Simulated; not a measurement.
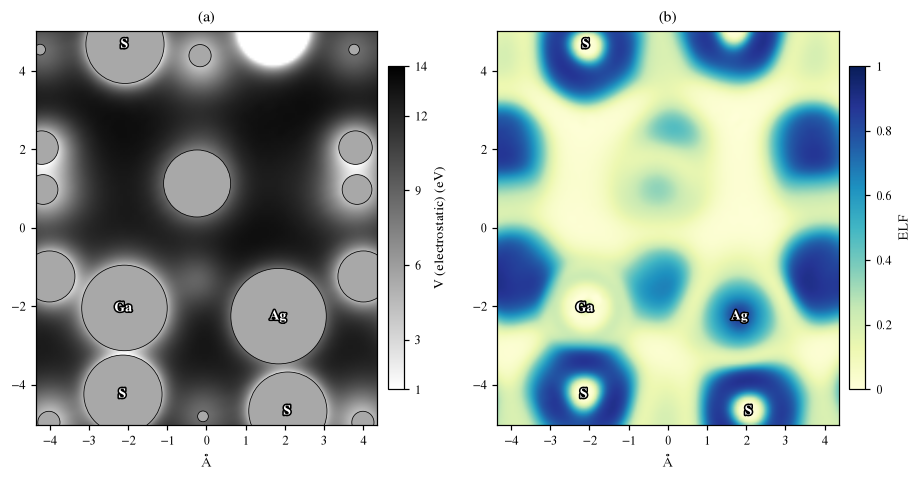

Figure. GaAgS₂. (a) electrostatic potential (local pseudopotential plus Hartree) felt by an electron; (b) electron localisation function on the (011) plane of the conventional cell. Grey discs cover the atomic cores in the potential map.

Space group Cc; not relaxed (largest force 0.9 eV/Å); computed pressure about 8 GPa in this cell.

Theory: DFT, PAW plane waves, r2SCAN.

In a PAW calculation such maps are meaningful between the atoms, not at the nuclei.

What do the fields say about this system?

Answer.
- The section cuts through S, Ga and Ag sites.
- Atoms just off the plane (S, 0.8 Å away and Ag, 0.9 Å away) can leave unmarked features too.
- Ga–S (2.20 Å): the ELF peaks at about 0.90 in the valence shell of S, 0.8 Å from its nucleus, and is about 0.70 at the midpoint.
- Ag–S (2.43 Å): the ELF peaks at about 0.90 in the valence shell of S, 0.8 Å from its nucleus, and is about 0.25 at the midpoint.
- The features right at Ag lie inside the PAW spheres, where the map follows smoothed inner orbitals and isn't to be read closely.
- Outside the cores the potential energy rises away from the atoms and is highest about 2.1 Å from the nearest atoms; its zero is arbitrary.

Does the calculation give a band gap?

Answer. It is gapped, with a Kohn–Sham gap of 1.9 eV on the k-point mesh (the band edges may lie off the mesh, which would make the gap smaller).

Time and hardware: the run behind this (8 atoms in its input) took 2 min of wall time on one thread (processor not recorded). The program was a development build.
